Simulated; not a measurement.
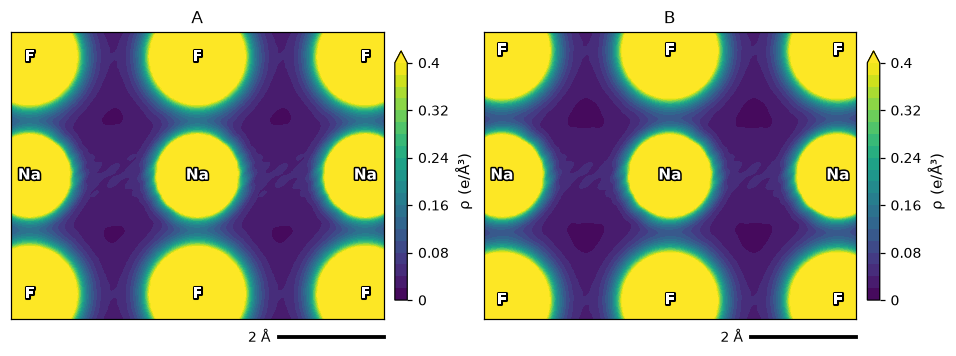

NaF. The valence charge density (pseudo) of two cells that differ in size and shape, on the (11̄0) plane of each (indices in the axes of the calculation cell), at one length scale and on one colour scale; one has 11.6 and the other 12.2 Å³ an atom.

Level of theory: DFT PBE, scalar-relativistic, plane waves, PAW.

The density is the valence pseudo-density of a PAW calculation; it isn't the true density close to the nuclei.

**Which panel shows the smaller cell, and what does the compression change?**

Panel A is the smaller cell, by 5 % in volume. From the larger cell to the smaller, one Na–F contact goes from 2.38 to 2.27 Å, and the density at its midpoint from 0.13 to 0.17 e/Å³; the pressure goes from 3.5 to 6 GPa; the Kohn–Sham gap goes from 6.4 eV to 6.7 eV.

Of two timed runs behind this (PBE single point; inputs of 2 atoms), the shorter took 1.2 s of wall time and the longer 1.6 s, on one thread of Arm Neoverse V1. The hosts were shared, and the program was a development build.
